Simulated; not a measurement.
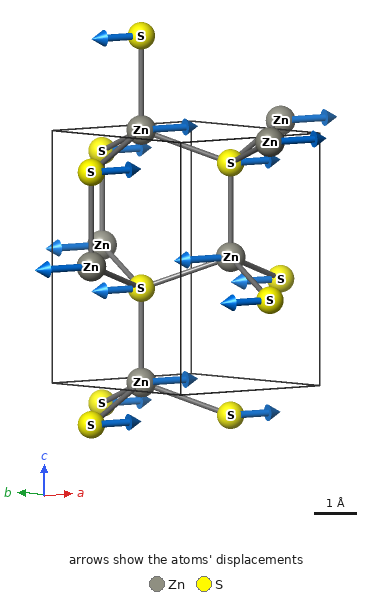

The lowest optical mode of crystalline ZnS relaxed at 5 GPa, space group P6₃mc (No. 186), at the zone centre. Displacements are drawn as blue arrows; their common scale and sign are arbitrary. Style: ball-and-stick. Shown: the cell of the calculation, from a free direction.

These are results of an electronic-structure code, DFT PBEsol, scalar-relativistic, plane waves, PAW, not measurements.

The input:
```yaml
crystal:
  lattice:
    - [3.7089939137, 0.0, 0.0]
    - [-1.8544969568, 3.2120829518, 0.0]
    - [0.0, 0.0, 6.101872323]
  atoms:
    - { symbol: Zn, position: [0.3333333333, 0.6666666667, 0.0058263464] }
    - { symbol: Zn, position: [0.6666666667, 0.3333333333, 0.5058263464] }
    - { symbol: S, position: [0.3333333333, 0.6666666667, 0.3791736536] }
    - { symbol: S, position: [0.6666666667, 0.3333333333, 0.8791736536] }
basis:
  ecutwfc: 420
kpoints:
  mp_grid: { grid: [12, 12, 6] }
hamiltonian:
  xc: pbesol
scf:
  occupations: { method: fixed }
output:
  eigenvalues: true
phonons:
  method: dfpt
  dielectric: true
  rigid_motions: translations
  eigenvectors: true
```

Run as
```bash
dft run input.yaml --threads 1 --pin off --max-ram 3072MiB --backend cpu --events-out ev --progress --plain --runs-dir out
```

Frequencies are those without the non-analytic (LO–TO) term.

**Is this crystal at a minimum with respect to the drawn distortion?**

Yes: this softest mode has a real frequency, and so have all others here. That speaks for this wave vector alone: the rest of the zone isn't judged here. This is the E₂ mode (doubly degenerate; one member of the set is drawn) at 62 cm⁻¹, the lowest optical level, Raman-active by symmetry. All motion is along a; atoms of one kind move against one another, with no net shift of any sublattice; it mainly bends the S–Zn bonds; the kinetic energy is shared as Zn 73 %, S 27 %.

Run time: a run of the PBEsol phonon calculation behind this took 6.4 min on one thread of Arm Neoverse V2, with a peak memory of 1.8 GiB. The host was shared, and the program was a development build.
